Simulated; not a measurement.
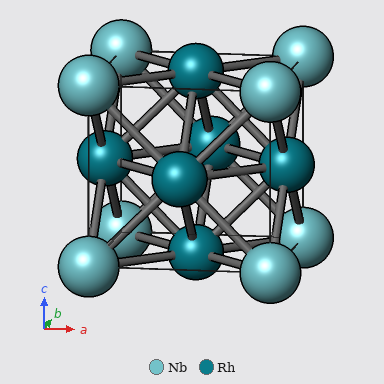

The crystal in a ball-and-stick representation, seen slightly off an axis. Atoms at the boundary of the conventional unit cell (the box) are drawn once for each face, edge or corner they touch.

Unit-cell dimensions: a = 3.85 Å, b = 3.85 Å, c = 3.85 Å, α = 90.00°, β = 90.00°, γ = 90.00°.

> Which compound is drawn?

NbRh3. The cell holds 1 Nb, 3 Rh, counting shared atoms by their share.

> Name the space group.

Pm-3m (No. 221), with Nb on 1a and Rh on 3c.

> What structure family is shown?

Cu₃Au (L1₂) type.

> In how many dimensions do the bonds extend?

The bonds build a three-dimensional framework.

The structure comes from a structure as deposited in the Crystallography Open Database. The structure drawn was relaxed with the program, DFT PBEsol, scalar-relativistic, plane waves, PAW.

The PBEsol cell relaxation behind this (4 atoms in its input) needed 34 s of wall time on 2 threads (processor not recorded). The program was a development build.
